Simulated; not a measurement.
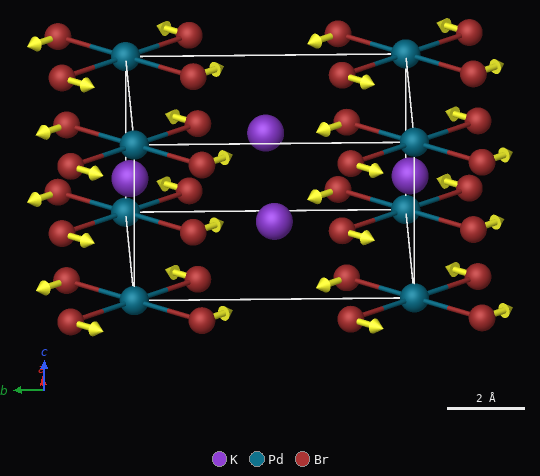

One vibrational mode of crystalline K₂PdBr₄ at the zone centre. The yellow arrows give the relative displacements of the atoms. A ball-and-stick model of the cell of the calculation, seen from a free direction. Only the shorter bonds are drawn.

The calculation used an electronic-structure code, DFT PBEsol, scalar-relativistic, plane waves, PAW. (plane-wave cutoff 420 eV; k-point mesh 4 × 4 × 6; occupations gaussian; smearing width 0.05 eV; no spin polarisation)

Frequencies are those without the non-analytic (LO–TO) term.

### Describe the mode and give its frequency.

This is the A₂g mode at 54 cm⁻¹, optical level 2 of 13, counted from below, silent by symmetry (neither infrared- nor Raman-active). The K and Pd atoms stay at rest; atoms of one kind move against one another, with no net shift of their sublattice.

Run time: the PBEsol phonon run behind this took 62 s of wall time on 2 threads of Arm Neoverse V2, with a peak memory of 0.7 GiB. The host was shared with other jobs. The program was a development build.
